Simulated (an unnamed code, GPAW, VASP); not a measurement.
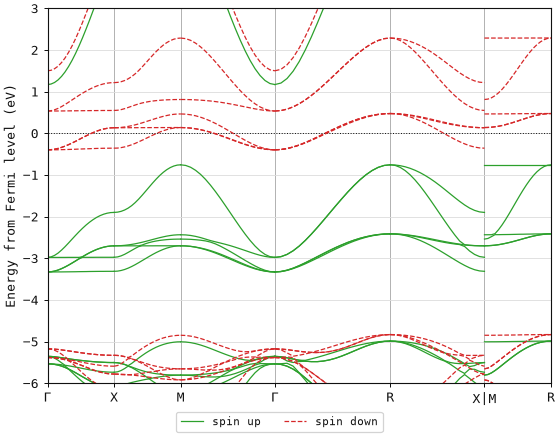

Band structure. Energies are counted from the Fermi level.

Question: Which of these calculations gave it?
A. Ga, space group C2/c (No. 15), 2 atoms in the primitive cell (a = 4.26 Å, b = 4.26 Å, c = 3.33 Å, α = 90.66°, β = 90.66°, γ = 142.09°); PBEsol
B. cubic perovskite-type KFeF$_{3}$, space group Pm-3m (No. 221), 5 atoms in the cell (cubic a = 4.120 Å); LDA
C. rocksalt TiC, space group Fm-3m (No. 225), 2 atoms in the primitive cell (cubic a = 4.331 Å); MS2

Answer: B. A half-metal: spin-down bands cross the Fermi level, while the spin-up bands leave a gap of 1.93 eV along the path around it. The cell's moment is 4.0 μB, a whole number as a half-metal requires. Bands cross the Fermi level on Γ–X, X–M, M–Γ, Γ–R and R–X, and not on M–R. At X the nearest levels lie 0.36 eV below and 0.14 eV above the Fermi level. A simple cubic lattice: the path Γ–X–M–Γ–R–X|M–R runs through the special points of its Brillouin zone.

Computed with VASP 6.6.1: LDA, VASP PAW LDA potentials, release 64 (Fe, K_sv, F), collinear spin, ferromagnetic start, no spin-orbit coupling, 7×7×7 k mesh, 520 eV cutoff, Fermi-Dirac smearing of 0.05 eV.

The run ends ferromagnetic, with 4.00 μB a cell. A cell with one magnetic atom can't hold antiferromagnetic order, which such compounds often take. Semilocal functionals often make such compounds metallic where correlation or magnetic order opens a gap, which also shifts bond lengths.

Time and hardware:

- VASP: 178 s of wall time on 1 core of an Intel Xeon 6975P-C (Granite Rapids), started by `mpirun -np 1 vasp_std > vasp.out`.

The time is that of one run on a shared host, so it is rough. VASP's time is the sum of 2 launches, one after the other.
